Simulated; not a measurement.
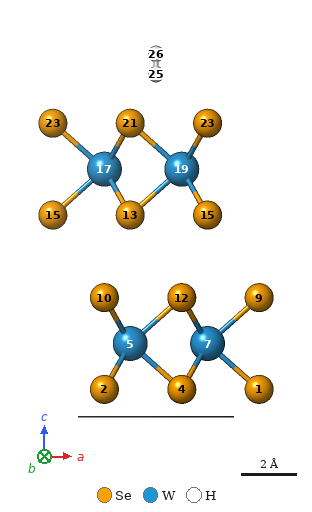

This is the input geometry for a constrained relaxation of a slab of composition HW4Se8 (cut from the P6_3/mmc phase). A ball-and-stick model of the cell of the calculation, outlined in the plane, without the vacuum (origin shifted), seen along the b axis.

Case: 1 H2 a cell, upright, over a hollow Se-Se-Se site. The slab is the (0 0 1) face of WSe2 with H2 on it. 12 atoms are held fixed.

Theory: DFT PBE+D3(BJ), scalar-relativistic, plane waves, PAW.

The input:
```yaml
crystal:
  lattice:
    - [6.5580551065, 0.0, 0.0]
    - [-3.2790275533, 5.6794423217, 0.0]
    - [0.0, 0.0, 28.513050318]
  atoms:
    - { symbol: Se, position: [0.1666666667, 0.3333333333, 0.2805732783] }
    - { symbol: Se, position: [0.1666666667, 0.8333333333, 0.2805732783] }
    - { symbol: Se, position: [0.6666666667, 0.3333333333, 0.2805732783] }
    - { symbol: Se, position: [0.6666666667, 0.8333333333, 0.2805732783] }
    - { symbol: W, position: [0.3333333333, 0.1666666667, 0.3396470128] }
    - { symbol: W, position: [0.3333333333, 0.6666666667, 0.3396470128] }
    - { symbol: W, position: [0.8333333333, 0.1666666667, 0.3396470128] }
    - { symbol: W, position: [0.8333333333, 0.6666666667, 0.3396470128] }
    - { symbol: Se, position: [0.1666666667, 0.3333333333, 0.3987207473] }
    - { symbol: Se, position: [0.1666666667, 0.8333333333, 0.3987207473] }
    - { symbol: Se, position: [0.6666666667, 0.3333333333, 0.3987207473] }
    - { symbol: Se, position: [0.6666666667, 0.8333333333, 0.3987207473] }
    - { symbol: Se, position: [0.3333333333, 0.1666666667, 0.5050291472] }
    - { symbol: Se, position: [0.3333333333, 0.6666666667, 0.5050291472] }
    - { symbol: Se, position: [0.8333333333, 0.1666666667, 0.5050291472] }
    - { symbol: Se, position: [0.8333333333, 0.6666666667, 0.5050291472] }
    - { symbol: W, position: [0.1666666667, 0.3333333333, 0.5641478366] }
    - { symbol: W, position: [0.1666666667, 0.8333333333, 0.5641478366] }
    - { symbol: W, position: [0.6666666667, 0.3333333333, 0.5641478366] }
    - { symbol: W, position: [0.6666666667, 0.8333333333, 0.5641478366] }
    - { symbol: Se, position: [0.3333333333, 0.1666666667, 0.6232882936] }
    - { symbol: Se, position: [0.3333333333, 0.6666666667, 0.6232882936] }
    - { symbol: Se, position: [0.8333333333, 0.1666666667, 0.6232882936] }
    - { symbol: Se, position: [0.8333333333, 0.6666666667, 0.6232882936] }
    - { symbol: H, position: [0.5, 0.5, 0.6864172812] }
    - { symbol: H, position: [0.5, 0.5, 0.712721026] }
basis:
  ecutwfc: 420
kpoints:
  mp_grid: { grid: [3, 3, 1] }
hamiltonian:
  xc: pbe
  dispersion: d3bj
scf:
  occupations: { method: gaussian, width: 0.05 }
output:
  forces: true
  eigenvalues: true
  write_density: true
  write_potential: true
  elf: true
  volumetric_format: npy
relax:
  adjacent_minimum: "off"
  f_tol: 0.04
  max_steps: 100
  constraints: [{ sites: [0, 1, 2, 3, 4, 5, 6, 7, 8, 9, 10, 11] }]
efield:
  axis: 3
  dipole_correction: true
  ramp_width: 0.04
```

Launched with:
```bash
dft run input.yaml --threads 4 --pin off --max-ram 10240MiB --backend cpu --events-out ev --progress --plain --runs-dir out
```

### What does the optimiser find from here?

The energy falls by 0.167 eV per cell of the calculation in 6 accepted moves (7 points after the start). Largest force component left free by the constraints: 0.26 eV/Å at the start, 0.0039 eV/Å at the end. 1 step only repeated the SCF at the same geometry. The largest moves, 0.92 Å, are those of H25 and H26. H26 goes along the normal (+c). W and Se stay in place. The cell doesn't change. The run took 4.1 min on 4 threads of Arm Neoverse V2 (shared host), peak memory 3 GiB.

History of the run:

| step | E − E(0), meV/atom | largest force component, eV/Å | note |
| --- | --- | --- | --- |
| 0 | 0.00 | 0.2649 |  |
| 1 | -2.54 | 0.3777 |  |
| 2 | -5.09 | 0.1048 |  |
| 3 | -5.93 | 0.0601 |  |
| 4 | -6.32 | 0.0422 |  |
| 5 | -6.38 | 0.0815 |  |
| 6 | -6.43 | 0.0039 |  |
| 7 | -6.43 | 0.0039 | same geometry, SCF repeated |

After the run, drawn alike:

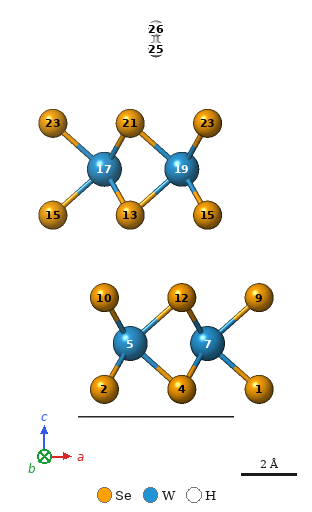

Limits of the set-up: the periodic images lie only 6.6 Å apart, so the values are limited by the cell's size.
